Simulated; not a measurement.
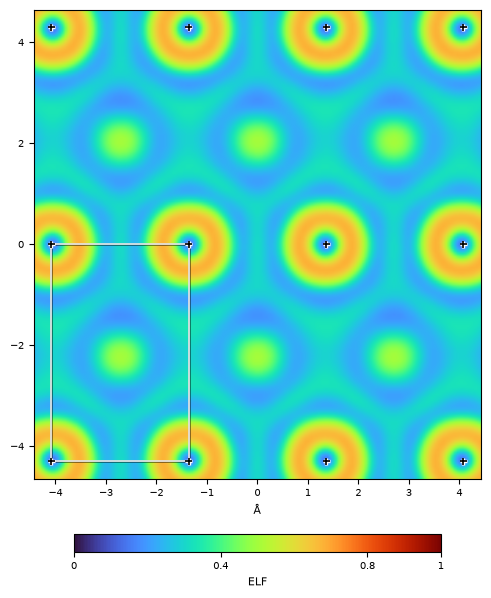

The electron localisation function on a plane through atoms (crosses mark nuclei in the plane).

The calculation used an electronic-structure code, DFT PBE, scalar-relativistic, plane waves, PAW.

Candidates:
A. Fe₂O₃, a = 8.32 Å, b = 4.74 Å, c = 5.25 Å, α = 90.00°, β = 122.29°, γ = 90.00°. Space group C2/c; spin-polarised.
B. Ru, a = 2.72 Å, b = 2.72 Å, c = 4.30 Å, α = 90.00°, β = 90.00°, γ = 120.00°. Space group P-3m1; not relaxed (largest force 1.2 eV/Å); computed without spin polarisation.
C. MoW₁₂S₂₆ (cell charge +1, with a compensating background) (cell with a defect), a = 10.00 Å, b = 10.00 Å, c = 10.00 Å, α = 70.19°, β = 70.19°, γ = 70.19°. Spin-polarised.

Question: Which candidate gave the map?

Answer: Candidate B: Ru on the (100) plane of the conventional cell, which holds Ru. Ru–Ru (2.72 Å): the ELF is about 0.30 at the midpoint.

Timing: 3 timed runs behind this (inputs of 2 to 39 atoms) took 11 s to 7.2 min of wall time each, on 2 to 4 threads of Arm Neoverse V1 or virtual AMD Turin (Zen 5). The hosts were shared with other jobs. The program was a development build.
